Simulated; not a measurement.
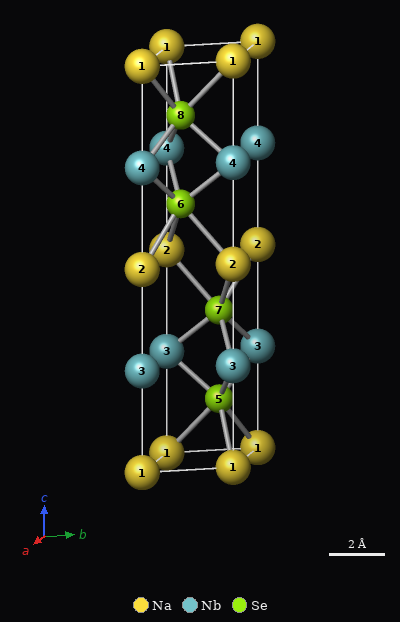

**Figure 1.** The structure as given in the input (ball-and-stick view of the cell of the calculation, seen slightly off an axis; atoms are numbered from 1 in the order of the input). An atom can appear more than once, as a periodic image. Near neighbours in the periodic cell (some may lie outside the picture): Na has 6 Se at 2.95 Å; Nb has 6 Se at 2.61 Å; Se has 3 Na at 2.95 Å and 3 Nb at 2.61 Å.

## NaNbSe2: single-point calculation

System: NaNbSe2 (P6₃/mmc, 8 atoms in the cell).
Method: DFT PBE, scalar-relativistic, plane waves, PAW, no spin polarisation.

The structure derives from an entry of the Crystallography Open Database. It belongs to a series of runs on one base structure; here: structure reported for this formula (P6_3/mmc, No. 194). Figures and captions count atoms from 1; the log counts them from 0 in places.

### The input
```yaml
crystal:
  lattice:
    - [3.4759981365, 0.0, 0.0]
    - [-1.7379990683, 3.0103026897, 0.0]
    - [0.0, 0.0, 15.366]
  atoms:
    - { symbol: Na, position: [0.0, 0.0, 0.0] }
    - { symbol: Na, position: [0.0, 0.0, 0.5] }
    - { symbol: Nb, position: [0.0, 0.0, 0.25] }
    - { symbol: Nb, position: [0.0, 0.0, 0.75] }
    - { symbol: Se, position: [0.3333333333, 0.6666666667, 0.141] }
    - { symbol: Se, position: [0.6666666667, 0.3333333333, 0.641] }
    - { symbol: Se, position: [0.3333333333, 0.6666666667, 0.359] }
    - { symbol: Se, position: [0.6666666667, 0.3333333333, 0.859] }
basis:
  ecutwfc: 420
kpoints:
  mp_grid: { grid: [6, 6, 2] }
hamiltonian:
  xc: pbe
scf:
  occupations: { method: gaussian, width: 0.1 }
  lower_state_search: "off"
output:
  forces: true
  stress: true
  eigenvalues: true
```

Run as:
```bash
dft run input.yaml --threads 1 --pin off --max-ram 2560MiB --backend cpu --events-out ev --progress --plain --runs-dir out
```

### What the program printed
```
Engine: dft, aarch64-unknown-linux-gnu
Pseudopotentials: kind: paw
Pseudopotential: Na, paw, valence charge 9, recommended cutoff 420 eV (normal), Na.paw
Pseudopotential: Nb, paw, valence charge 13, recommended cutoff 420 eV (normal), Nb.paw
Pseudopotential: Se, paw, valence charge 16, recommended cutoff 420 eV (normal), Se.paw
Functional definition: PBE
  parameter kappa = 0.804
  parameter beta = 0.06672455060314922
  exchange = pbe_x(kappa = kappa, mu = beta*pi^2/3)
  correlation = pbe_c(beta = beta)
Crystal: 8 atoms, lattice volume = 160.787 Å³
Basis set: ecut = 420 eV, 3105 PW (Γ), exchange–correlation on 48×48×216 points (8 copies of the dense FFT grid, shifted against one another)
Bands: 65, of which v1, the nominal top of the filled ones, is band 54 counted from 1 (53 counted from 0)
Symmetry: 24 space group operations
Space group: P63/mmc (ITA 194), of the structure as read, at distance tolerance 5.4e-5 Å
k-points: 14 of 72
Non-local potential: Na, projectors of the file, l = 0: 3, l = 1: 2, l = 2: 1
Non-local potential: Nb, projectors of the file, l = 0: 3, l = 1: 2, l = 2: 2, l = 3: 1
Non-local potential: Se, projectors of the file, l = 0: 2, l = 1: 2, l = 2: 3, l = 3: 1
PAW form: soft (Blöchl's): semilocal exchange-correlation on the pseudo side does not see the compensation charge
PAW one-centre angular grid: Na, 110 points (default); XC on 64 Gauss nodes
PAW one-centre angular grid: Nb, 590 points (default); XC on 64 Gauss nodes
PAW one-centre angular grid: Se, 590 points (default); XC on 64 Gauss nodes
Initial density: superposition of atomic densities (neutral atoms: chi_scale 0, normalization atom), corrected by the library's trained network
Initial wavefunctions: pseudopotential atomic-orbital guess
Functional: x = pbe(κ = 0.804, μ = 0.2195149727645171), c = pbe(β = 0.06672455060314922)
SCF iter   1: F=—  HF=-33961.751998 eV  |F-HF|=—  |Δ(HF+E_count)|=         —  Δρ=3.41e-3  dr2=5.98e-3  ethr=1.77e-3  ⟨swp⟩=5.9  Hψ=3187  notcnv=0
preconditioner: auto → Resta (q_TF=auto, 2.553 Å⁻¹)  ε∞=5.4  [insulator: Δε(μ)=0.479 eV  Ē_g=8.414 eV  σ=0.100 eV  W_gap=1.00  n_scr=54 (ndim 8)  ℏωp=17.6 eV  f_vac=0.057  D(μ)=0.01/eV (n_scr^D=0)  ε∞_Penn≈5.4]
SCF iter   2: F=—  HF=-33961.761737 eV  |F-HF|=—  |Δ(HF+E_count)|=   9.74e-3  Δρ=1.95e-3  dr2=1.64e-3  ethr=5.54e-6  ⟨swp⟩=2.1  Hψ=1313  notcnv=0
SCF iter   3: F=—  HF=-33961.765191 eV  |F-HF|=—  |Δ(HF+E_count)|=   3.45e-3  Δρ=5.11e-4  dr2=6.11e-4  ethr=1.52e-6  ⟨swp⟩=2.0  Hψ=1289  notcnv=0
automatic band count: iteration 3 solves 64 bands in place of 65: the levels show a gap, and the empty bands left out lie too high to hold charge; the band table lists the bands solved (type scf.n_extra_bands for more)
SCF iter   4: F=—  HF=-33961.765257 eV  |F-HF|=—  |Δ(HF+E_count)|=   6.55e-5  Δρ=8.19e-5  dr2=1.16e-5  ethr=5.66e-7  ⟨swp⟩=2.0  Hψ=1065  notcnv=0
SCF iter   5: F=—  HF=-33961.765240 eV  |F-HF|=—  |Δ(HF+E_count)|=   1.65e-5  Δρ=3.12e-5  dr2=2.48e-6  ethr=1.08e-8  ⟨swp⟩=2.1  Hψ=1163  notcnv=0
SCF iter   6: F=—  HF=-33961.765241 eV  |F-HF|=—  |Δ(HF+E_count)|=   7.08e-7  Δρ=7.40e-6  dr2=2.64e-7  ethr=2.29e-9  ⟨swp⟩=2.0  Hψ=1121  notcnv=0
SCF iter   7: F=-33961.765241 eV  HF=-33961.765241 eV  |F-HF|=3.07e-8  |Δ(HF+E_count)|=   2.89e-8  Δρ=3.09e-6  dr2=1.65e-8  ethr=9.26e-11  ⟨swp⟩=7.1  Hψ=3442  notcnv=0
SCF 1 converged in 7 iterations: F = -33961.765241 eV  dr2 = 1.65e-8
  greatest PAW one-centre occupation: 1.000 electrons in one spin orbital (limit 2), on the Se atom at site 6 (counted from 0), in its partial waves of l = 2
SCF converged after 7 iterations
Free energy (F): -33961.765241 eV
Harris-Foulkes:  -33961.765241 eV  (|F-HF|=3.07e-8)
Internal energy: -33961.765205 eV  (E = F + TS)
E sigma→0 (E₀):  -33961.765223 eV
Entropy (-TS):   -0.000036 eV (-0.004 meV/atom)
Fermi energy:    11.389620 eV
--- Per-component energies (eV) ---
  E_band       = -2019.411632
  E_kinetic    = 1511.790614
  E_local      = -13935.161525  (includes V_loc(G=0)·N_el)
  E_nonlocal   = -1914.673075
  E_hartree    = 6330.308099
  E_xc         = -850.946139
  E_vxc        = -925.899100  (∫ρ·V_xc dr)
  E_paw        = -14317.225964  (= ΣΔE_a)
  E_vpaw       = 583.910327  (= ΣTr[D̂ρ^β])
  E_aug_tail   = -0.002410  (compensation charges beyond the density's cutoff)
  E_ewald      = -10785.854804
  E_smearing   = -0.000036  (= −TS)
  E_closure    = -0.000000  (closes the sum)
  Σ components = -33961.765241   (vs F -33961.765241, Δ=0.00e0)
--- Forces (eV/Å), atoms counted from 1 ---
  atom   1  Na    -0.00000000     0.00000000     0.00000000
  atom   2  Na     0.00000000     0.00000000     0.00000000
  atom   3  Nb    -0.00000000    -0.00000000     0.00000000
  atom   4  Nb     0.00000000     0.00000000     0.00000000
  atom   5  Se     0.00000000    -0.00000000    -0.06860185
  atom   6  Se    -0.00000000     0.00000000    -0.06860185
  atom   7  Se     0.00000000    -0.00000000     0.06860185
  atom   8  Se    -0.00000000     0.00000000     0.06860185
  max |Σ_I F_I| component: 1.16e-17 eV/Å
--- Stress (GPa, compression-positive) ---
        4.152181      -0.000000       0.000000
       -0.000000       4.152181       0.000000
        0.000000       0.000000      -0.401701
  P = ⅓ Tr σ = 2.6342 GPa (26.342 kbar)
--- Band table (eV; the first three rows and the last of 14) ---
  k-point 0: bands = ["-44.1215", "-44.1215", "-41.7592", "-41.7592", "-36.7537", "-36.7537", "-36.7537", "-36.7537", "-36.7531", "-36.7531", "-36.7531", "-36.7531", "-36.7470", "-36.7470", "-36.7470", "-36.7470", "-36.7468", "-36.7468", "-36.7468", "-36.7468", "-36.7466", "-36.7466", "-36.7447", "-36.7447", "-20.2773", "-20.2773", "-20.0898", "-20.0898", "-20.0898", "-20.0898", "-13.6730", "-13.6730", "-13.6730", "-13.6730", "-13.6595", "-13.6592", "-3.4574", "-3.3794", "-2.6243", "-2.5109", "4.7269", "5.2995", "7.1124", "8.5552", "8.6933", "8.6933", "8.7040", "8.7040", "9.5076", "9.5076", "9.5240", "9.5240", "10.1069", "11.0951", "13.2778", "13.2778", "13.3311", "13.3311", "13.3473", "13.3473", "13.4034", "13.4034", "13.7201", "14.7088"]
  k-point 1: bands = ["-44.1215", "-44.1215", "-41.7592", "-41.7592", "-36.7537", "-36.7537", "-36.7537", "-36.7537", "-36.7531", "-36.7531", "-36.7531", "-36.7531", "-36.7470", "-36.7470", "-36.7470", "-36.7470", "-36.7468", "-36.7468", "-36.7468", "-36.7468", "-36.7466", "-36.7466", "-36.7447", "-36.7447", "-20.2773", "-20.2773", "-20.0899", "-20.0899", "-20.0899", "-20.0899", "-13.6730", "-13.6730", "-13.6730", "-13.6730", "-13.6594", "-13.6594", "-3.4208", "-3.4208", "-2.5653", "-2.5653", "4.9668", "4.9668", "7.7739", "7.7739", "8.6986", "8.6986", "8.6986", "8.6986", "9.5159", "9.5159", "9.5159", "9.5159", "10.7185", "10.7185", "13.2950", "13.2950", "13.2950", "13.2950", "13.3848", "13.3848", "13.3848", "13.3848", "14.0509", "14.0509"]
  k-point 2: bands = ["-44.1166", "-44.1166", "-41.7583", "-41.7583", "-36.7536", "-36.7536", "-36.7534", "-36.7534", "-36.7533", "-36.7533", "-36.7529", "-36.7529", "-36.7471", "-36.7471", "-36.7468", "-36.7468", "-36.7466", "-36.7466", "-36.7465", "-36.7465", "-36.7463", "-36.7463", "-36.7444", "-36.7444", "-20.2628", "-20.2628", "-20.1530", "-20.1530", "-20.1039", "-20.1039", "-13.6885", "-13.6885", "-13.6765", "-13.6765", "-13.6560", "-13.6558", "-3.1597", "-3.0911", "-2.4630", "-2.3691", "5.1096", "5.6525", "7.0216", "7.6930", "7.7156", "7.9367", "8.8635", "8.9105", "8.9244", "8.9985", "9.0137", "9.1698", "10.3034", "10.7648", "11.9920", "12.6813", "12.9067", "13.0957", "13.1266", "13.1470", "13.7815", "13.8479", "14.8718", "15.3777"]
  k-point 13: bands = ["-44.0992", "-44.0992", "-41.7552", "-41.7552", "-36.7537", "-36.7537", "-36.7536", "-36.7536", "-36.7530", "-36.7530", "-36.7518", "-36.7518", "-36.7463", "-36.7463", "-36.7462", "-36.7462", "-36.7461", "-36.7461", "-36.7461", "-36.7461", "-36.7455", "-36.7455", "-36.7435", "-36.7435", "-20.2812", "-20.2812", "-20.2418", "-20.2418", "-20.2118", "-20.2118", "-13.7153", "-13.7153", "-13.7153", "-13.7153", "-13.6439", "-13.6439", "-1.8619", "-1.8619", "-1.7600", "-1.7600", "5.8836", "5.8836", "6.1471", "6.1471", "6.6980", "6.6980", "6.7848", "6.7848", "7.4206", "7.4206", "8.0638", "8.0638", "11.1501", "11.1501", "12.6520", "12.6520", "12.8924", "12.8924", "14.0261", "14.0261", "14.5259", "14.5259", "15.8402", "15.8402"]
```

### Key numbers

| quantity | value |
| --- | --- |
| outcome | converged |
| space group (tolerance 0.01 Å) | P6₃/mmc (194) |
| electrons treated | 108 |
| free energy | −33961.7652 eV |
| Fermi energy | 11.390 eV |
| gap on the k-point mesh | 0.48 eV |
| pressure | 2.63 GPa |
| largest force (length of the vector) | 0.069 eV/Å |
| hardware | 1 thread of Arm Neoverse V2, 24 GiB of memory available, shared host |
| wall time | 6.2 s |
| peak memory | 0.46 GiB |
